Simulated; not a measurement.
```
CELL_PARAMETERS angstrom
4.25464 0.00000 0.00000
0.00000 2.45656 0.00000
-1.37907 0.00000 3.50283
ATOMIC_POSITIONS crystal
C 0.16664 0.00000 0.99991
C 0.66664 0.50000 0.99991
C 0.33336 0.50000 0.00009
C 0.83336 0.00000 0.00009
```

Space group C2/m; a cell that goes back to a database of computed crystals (as listed there, or changed since), not necessarily the ambient phase; computed pressure about 4 GPa in this cell.

Computed with an electronic-structure code, Kohn-Sham DFT of a periodic cell, PBE, built-in PAW.

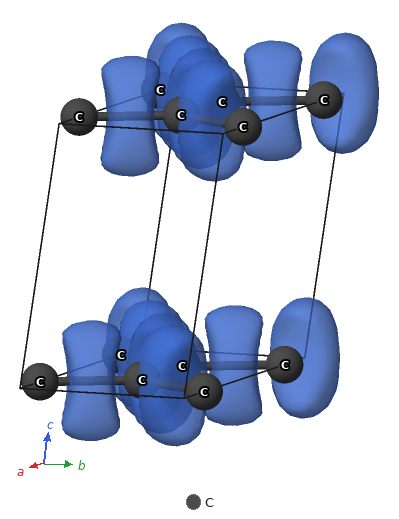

C. Isosurface of the ELF at 0.7 (blue), seen slightly off an axis. Only the valence region is drawn (cores and ρ < 0.01 e/Å³ removed). Sticks mark near contacts.

> Identify the bonds, lone pairs and shells in this picture.

The surface consists of six regions between bonded C–C atoms (shared pairs), counted in one cell of 4 atoms. Regions shared between cells count once. Along the contacts the grid gives the following. C–C (1.42 Å): the ELF peaks at about 0.95 between the atoms, as expected for localised, covalent bonding.

Run time: the PBE single point behind this (2 atoms in its input) took 1.7 s of wall time on 2 threads of Arm Neoverse V2, with a peak memory of 0.32 GiB. The host was shared, so the time is rough. The program was a development build.
